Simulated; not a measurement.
System: zincblende BeSe, space group F-43m (No. 216), 2 atoms in the primitive cell, in a cell relaxed beforehand; cubic a = 5.128 Å. Here the cell is stretched along z by ±0.5 %, with x and y held, and the atoms are carried along without relaxing. Level of theory: PBEsol, all-electron LAPW, spin-orbit coupling, no magnetisation, 8×8×8 k mesh.

Unstrained, the conduction levels that are followed lie 2.32 eV (X) and 4.15 eV (Γ) above the valence top at Γ.

Q: How will the band edges respond?

A: For each 1 % of strain: +69 meV at X [001], −1 meV at X [100]/[010] and −73 meV at Γ. For the X valleys E[001] − E[100] = Ξu (εzz − εxx), and the splitting is +69 meV for 1 %, so Ξu = 6.9 eV. The fourfold valence top splits at 37 meV for each 1 % of strain, into two pairs, which gives |b| = 1.85 eV from a splitting of 2|b| (εzz − εxx).

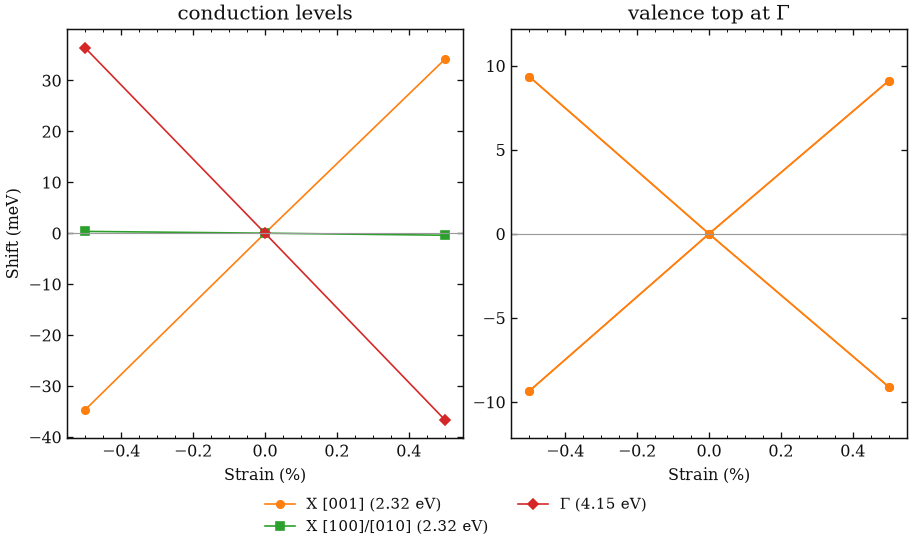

Shifts of the lowest conduction level at the points named, against the centre of the valence top at Γ (unstrained energies in the legend), and the splitting of that top about its centre. Directions are on the cubic axes.

LDA, GGA and most meta-GGA functionals understate gaps.

Cost: 3 timed runs behind this (inputs of 2 atoms) took 51 to 96 s of wall time each, on one thread of Arm Neoverse V1. Launch command: `dft run input.yaml --threads 1 --pin off --max-ram 3072MiB --backend cpu --events-out ev --progress --plain --runs-dir out`. The hosts were shared with other jobs. The program was a development build.
